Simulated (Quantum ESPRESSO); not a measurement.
# AlAs (F-43m) in Quantum ESPRESSO: convergence with k mesh

Aim: find how far k mesh must go before the results for AlAs settle, at PBE. This setting moves, with any that are tied to it; all else stays.

All numbers are computed with Quantum ESPRESSO 7.5; they aren't measurements. Logs are shortened: lines on timing, memory, paths and dates and some standing lists are left out, and cuts for length are marked.

## Step 1: The crystal as given

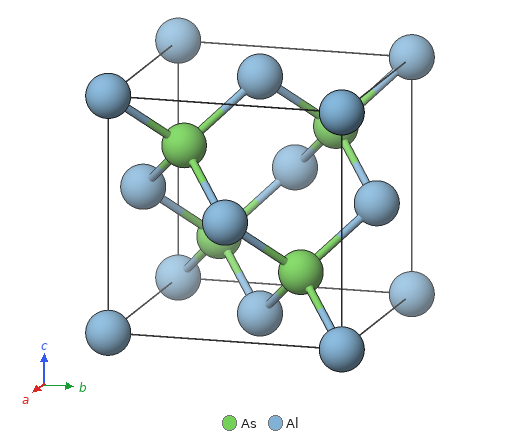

The structure, seen slightly off an axis (arsenic green, aluminium light blue).

## Step 2: With k mesh 1 × 1 × 1

The input, pw.in:

```
&CONTROL
  calculation = 'scf'
  prefix = 'pwscf'
  outdir = './tmp'
  pseudo_dir = './pseudo'
  tprnfor = .true.
  tstress = .true.
  disk_io = 'nowf'
/
&SYSTEM
  ibrav = 0
  nat = 2
  ntyp = 2
  ecutwfc = 45
  ecutrho = 360
  nbnd = 9
  occupations = 'smearing'
  smearing = 'fd'
  degauss = 0.00734986
/
&ELECTRONS
  conv_thr = 4d-10
  electron_maxstep = 120
  mixing_beta = 0.5
/
ATOMIC_SPECIES
As    74.9216 as_pbe_v1.uspp.F.UPF
Al    26.9815 al_pbe_v1.uspp.F.UPF
CELL_PARAMETERS angstrom
   0.0000000000    2.8304000000    2.8304000000
   2.8304000000    0.0000000000    2.8304000000
   2.8304000000    2.8304000000    0.0000000000
ATOMIC_POSITIONS crystal
As     0.7500000000    0.7500000000    0.7500000000
Al     0.0000000000    0.0000000000    0.0000000000
K_POINTS automatic
1 1 1 0 0 0
```

Potentials or basis: GBRV 1.5 PBE.

Run with:

```bash
> OMP_NUM_THREADS=1 pw.x -in pw.in > pw.out
```

pw.out:

```text
This program is part of the open-source Quantum ESPRESSO suite
     for quantum simulation of materials; please cite
[... 9 lines left out ...]
     --------------------
     sticks:   dense  smooth     PW     G-vecs:    dense   smooth      PW
     Sum        1417     703    169                35341    12387    1471

     Using Slab Decomposition

     bravais-lattice index     =            0
     lattice parameter (alat)  =       7.5642  a.u.
     unit-cell volume          =     306.0343 (a.u.)^3
     number of atoms/cell      =            2
     number of atomic types    =            2
     number of electrons       =         8.00
     number of Kohn-Sham states=            9
     kinetic-energy cutoff     =      45.0000  Ry
     charge density cutoff     =     360.0000  Ry
     scf convergence threshold =      4.0E-10
     mixing beta               =       0.5000
     number of iterations used =            8  plain     mixing
     Exchange-correlation= SLA  PW   PBE  PBE
                           (   1   4   3   4   0   0   0)

     celldm(1)=   7.564177  celldm(2)=   0.000000  celldm(3)=   0.000000
     celldm(4)=   0.000000  celldm(5)=   0.000000  celldm(6)=   0.000000

     crystal axes: (cart. coord. in units of alat)
               a(1) = (   0.000000   0.707107   0.707107 )
               a(2) = (   0.707107   0.000000   0.707107 )
               a(3) = (   0.707107   0.707107   0.000000 )

     reciprocal axes: (cart. coord. in units 2 pi/alat)
               b(1) = ( -0.707107  0.707107  0.707107 )
               b(2) = (  0.707107 -0.707107  0.707107 )
               b(3) = (  0.707107  0.707107 -0.707107 )

     PseudoPot. # 1 for As read from file:
     as_pbe_v1.uspp.F.UPF
     Pseudo is Ultrasoft + core correction, Zval =  5.0
     Generated by new atomic code, or converted to UPF format
     Using radial grid of  875 points,  6 beta functions with:
                l(1) =   0
                l(2) =   0
                l(3) =   1
                l(4) =   1
                l(5) =   2
                l(6) =   2
     Q(r) pseudized with  8 coefficients,  rinner =    1.300   1.300   1.300
                                                       1.300   1.300

     PseudoPot. # 2 for Al read from file:
     al_pbe_v1.uspp.F.UPF
     Pseudo is Ultrasoft + core correction, Zval =  3.0
     Generated by new atomic code, or converted to UPF format
     Using radial grid of  893 points,  3 beta functions with:
                l(1) =   0
                l(2) =   1
                l(3) =   2
     Q(r) pseudized with  8 coefficients,  rinner =    0.900   0.900   0.900
                                                       0.900   0.900

     atomic species   valence    mass     pseudopotential
     As                5.00    74.92160     As( 1.00)
     Al                3.00    26.98150     Al( 1.00)

     24 Sym. Ops. (no inversion) found

   Cartesian axes

     site n.     atom                  positions (alat units)
         1        As     tau(   1) = (   1.0606602   1.0606602   1.0606602  )
         2        Al     tau(   2) = (   0.0000000   0.0000000   0.0000000  )

     number of k points=     1  Fermi-Dirac smearing, width (Ry)=  0.0073
                       cart. coord. in units 2pi/alat
        k(    1) = (   0.0000000   0.0000000   0.0000000), wk =   2.0000000

     Dense  grid:    35341 G-vectors     FFT dimensions: (  45,  45,  45)

     Smooth grid:    12387 G-vectors     FFT dimensions: (  36,  36,  36)

     Initial potential from superposition of free atoms

     starting charge       7.9973, renormalised to       8.0000
     Starting wfcs are    8 randomized atomic wfcs +    1 random wfcs

     Self-consistent Calculation

     iteration #  1     ecut=    45.00 Ry     beta= 0.50
     Davidson diagonalization with overlap
     ethr =  1.00E-02,  avg # of iterations =  8.0

     total energy              =     -45.90468356 Ry
     estimated scf accuracy    <       0.49912949 Ry

     iteration #  2     ecut=    45.00 Ry     beta= 0.50
     Davidson diagonalization with overlap
     ethr =  6.24E-03,  avg # of iterations =  2.0
[... 74 lines left out ...]
     iteration # 11     ecut=    45.00 Ry     beta= 0.50
     Davidson diagonalization with overlap
     ethr =  7.16E-12,  avg # of iterations =  2.0

     negative rho (up, down):  3.496E-06 0.000E+00

     End of self-consistent calculation

          k = 0.0000 0.0000 0.0000 (  1471 PWs)   bands (ev):

    -5.8055   6.0423   6.0423   6.0423   8.0100   9.6969   9.6969   9.6969
    13.8936

     the Fermi energy is     7.0811 ev

!    total energy              =     -45.99389533 Ry
     estimated scf accuracy    <          1.0E-10 Ry
     smearing contrib. (-TS)   =      -0.00002944 Ry
     internal energy E=F+TS    =     -45.99386589 Ry

     The total energy is F=E-TS. E is the sum of the following terms:
     one-electron contribution =       4.71699200 Ry
     hartree contribution      =       2.35526147 Ry
     xc contribution           =     -36.24483243 Ry
     ewald contribution        =     -16.82128693 Ry

     convergence has been achieved in  11 iterations

     negative rho (up, down):  3.496E-06 0.000E+00

     Forces acting on atoms (cartesian axes, Ry/au):

     atom    1 type  1   force =     0.00000000    0.00000000   -0.00000000
     atom    2 type  2   force =     0.00000000    0.00000000    0.00000000

     Total force =     0.000000     Total SCF correction =     0.000000

     Computing stress (Cartesian axis) and pressure

     negative rho (up, down):  3.496E-06 0.000E+00
          total   stress  (Ry/bohr**3)                   (kbar)     P=      320.44
   0.00217832  -0.00000000  -0.00000000          320.44       -0.00       -0.00
  -0.00000000   0.00217832  -0.00000000           -0.00      320.44       -0.00
  -0.00000000  -0.00000000   0.00217832           -0.00       -0.00      320.44

=------------------------------------------------------------------------------=
   JOB DONE.
=------------------------------------------------------------------------------=
```

Wall time 4.8 s (1 thread of Intel Xeon 6975P-C (Granite Rapids), shared host); peak memory 0.17 GiB.

What came out:

* Free energy: -625.7788 eV
* Pressure: 32.0 GPa
* Band gap on the k mesh: 1.97 eV, direct

## Step 3: With k mesh 2 × 2 × 2

pw.in: that of step 2 with these lines changed.

```diff
@@ -36,2 +36,2 @@
 K_POINTS automatic
-1 1 1 0 0 0
+2 2 2 0 0 0
```

Potentials or basis: GBRV 1.5 PBE.

Run with:

```bash
> OMP_NUM_THREADS=1 pw.x -in pw.in > pw.out
```

Run time: 3.9 s. Hardware: 1 thread of Intel Xeon 6975P-C (Granite Rapids), shared host; peak memory 0.17 GiB.

Results:

```yaml
Free_energy: -638.1559 eV
Pressure: 8.1 GPa
Band_gap_on_the_k_mesh: 1.25 eV, indirect (least direct gap 2.00 eV)
```

## Step 4: With k mesh 4 × 4 × 4

pw.in: that of step 3 with these lines changed.

```diff
@@ -36,2 +36,2 @@
 K_POINTS automatic
-2 2 2 0 0 0
+4 4 4 0 0 0
```

Run with:

```bash
> OMP_NUM_THREADS=1 pw.x -in pw.in > pw.out
```

Wall time 4.7 s (1 thread of Intel Xeon 6975P-C (Granite Rapids), shared host); peak memory 0.17 GiB.

What came out:

- Free energy: -640.0341 eV
- Pressure: 3.1 GPa
- Band gap on the k mesh: 1.40 eV, indirect (least direct gap 2.03 eV)

## Step 5: With k mesh 5 × 5 × 5

pw.in: that of step 4 with these lines changed.

```diff
@@ -36,2 +36,2 @@
 K_POINTS automatic
-4 4 4 0 0 0
+5 5 5 0 0 0
```

Run with:

```bash
> OMP_NUM_THREADS=1 pw.x -in pw.in > pw.out
```

It took 4.8 s on 1 thread of Intel Xeon 6975P-C (Granite Rapids), shared host; peak memory 0.17 GiB.

Results:

- Free energy: -640.1159 eV
- Pressure: 2.9 GPa
- Band gap on the k mesh: 1.63 eV, indirect (least direct gap 2.03 eV)

## Step 6: With k mesh 6 × 6 × 6

pw.in: that of step 5 with these lines changed.

```diff
@@ -36,2 +36,2 @@
 K_POINTS automatic
-5 5 5 0 0 0
+6 6 6 0 0 0
```

Potentials or basis: GBRV 1.5 PBE.

Run with:

```bash
> OMP_NUM_THREADS=1 pw.x -in pw.in > pw.out
```

Run time: 5.2 s. Hardware: 1 thread of Intel Xeon 6975P-C (Granite Rapids), shared host; peak memory 0.17 GiB.

The run converged. Its results:

```yaml
Free_energy: -640.1401 eV
Pressure: 2.8 GPa
Band_gap_on_the_k_mesh: 1.43 eV, indirect (least direct gap 2.03 eV)
```

## Step 7: With k mesh 7 × 7 × 7

pw.in: that of step 6 with these lines changed.

```diff
@@ -36,2 +36,2 @@
 K_POINTS automatic
-6 6 6 0 0 0
+7 7 7 0 0 0
```

Run with:

```bash
> OMP_NUM_THREADS=1 pw.x -in pw.in > pw.out
```

It took 5.6 s on 1 thread of Intel Xeon 6975P-C (Granite Rapids), shared host; peak memory 0.18 GiB.

It converged, with:

```
Free energy            : -640.1480 eV
Pressure               : 2.8 GPa
Band gap on the k mesh : 1.54 eV, indirect (least direct gap 2.03 eV)
```

## Step 8: With k mesh 8 × 8 × 8

pw.in: that of step 7 with these lines changed.

```diff
@@ -36,2 +36,2 @@
 K_POINTS automatic
-7 7 7 0 0 0
+8 8 8 0 0 0
```

Run with:

```bash
> OMP_NUM_THREADS=1 pw.x -in pw.in > pw.out
```

Wall time 7.1 s (1 thread of Intel Xeon 6975P-C (Granite Rapids), shared host); peak memory 0.18 GiB.

The run converged. Its results:

```yaml
Free_energy: -640.1508 eV
Pressure: 2.8 GPa
Band_gap_on_the_k_mesh: 1.43 eV, indirect (least direct gap 2.03 eV)
```

## Step 9: With k mesh 10 × 10 × 10

pw.in: that of step 8 with these lines changed.

```diff
@@ -36,2 +36,2 @@
 K_POINTS automatic
-8 8 8 0 0 0
+10 10 10 0 0 0
```

Potentials or basis: GBRV 1.5 PBE.

Run with:

```bash
> OMP_NUM_THREADS=1 pw.x -in pw.in > pw.out
```

Wall time 9 s (1 thread of Intel Xeon 6975P-C (Granite Rapids), shared host); peak memory 0.18 GiB.

Results (log left out):

* Free energy: -640.1522 eV
* Pressure: 2.8 GPa
* Band gap on the k mesh: 1.43 eV, indirect (least direct gap 2.03 eV)

## Step 10: With k mesh 11 × 11 × 11

pw.in: that of step 9 with these lines changed.

```diff
@@ -36,2 +36,2 @@
 K_POINTS automatic
-10 10 10 0 0 0
+11 11 11 0 0 0
```

Run with:

```bash
> OMP_NUM_THREADS=1 pw.x -in pw.in > pw.out
```

It took 10 s on 1 thread of Intel Xeon 6975P-C (Granite Rapids), shared host; peak memory 0.18 GiB.

It converged, with:

```yaml
Free_energy: -640.1523 eV
Pressure: 2.8 GPa
Band_gap_on_the_k_mesh: 1.47 eV, indirect (least direct gap 2.03 eV)
```

## Step 11: Summary

| k mesh | energy less the tightest run, at zero smearing (meV/atom) | pressure (GPa) | gap on the mesh (eV) | SCF cycles | CPU time (s) | peak memory (GiB) |
| --- | --- | --- | --- | --- | --- | --- |
| 1 × 1 × 1 | 7186.85 | 32.04 | 1.968 | 11 | 4.8 | 0.17 |
| 2 × 2 × 2 | 998.71 | 8.12 | 1.255 | 8 | 3.9 | 0.17 |
| 4 × 4 × 4 | 59.15 | 3.12 | 1.405 | 8 | 4.7 | 0.17 |
| 5 × 5 × 5 | 18.20 | 2.89 | 1.630 | 8 | 4.8 | 0.17 |
| 6 × 6 × 6 | 6.10 | 2.83 | 1.426 | 7 | 5.2 | 0.17 |
| 7 × 7 × 7 | 2.16 | 2.81 | 1.537 | 7 | 5.6 | 0.18 |
| 8 × 8 × 8 | 0.78 | 2.81 | 1.429 | 8 | 7.1 | 0.18 |
| 10 × 10 × 10 | 0.08 | 2.81 | 1.430 | 8 | 9 | 0.18 |
| 11 × 11 × 11 | 0.00 | 2.81 | 1.475 | 8 | 10 | 0.18 |

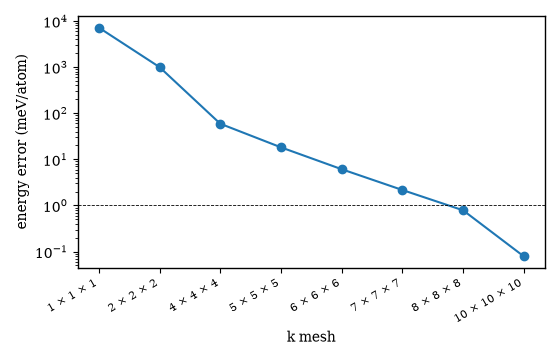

Size of the energy error against the tightest run, which is left out; errors under 0.01 meV/atom are drawn at 0.01, and the dashed line marks 1 meV/atom.

Against the tightest run, the energy stays within 1 meV/atom from 8 × 8 × 8 on; the pressure stays within 0.1 GPa from 5 × 5 × 5 on. Not settled before the last step: the gap on the mesh (to 0.01 eV). Meshes of other sizes hit other points, so gaps and Fermi surfaces needn't settle smoothly. The tightest run that finished is the yardstick and may itself not be fully converged.

Caveats: an odd mesh through Γ misses points on the zone boundary, where band edges often lie.
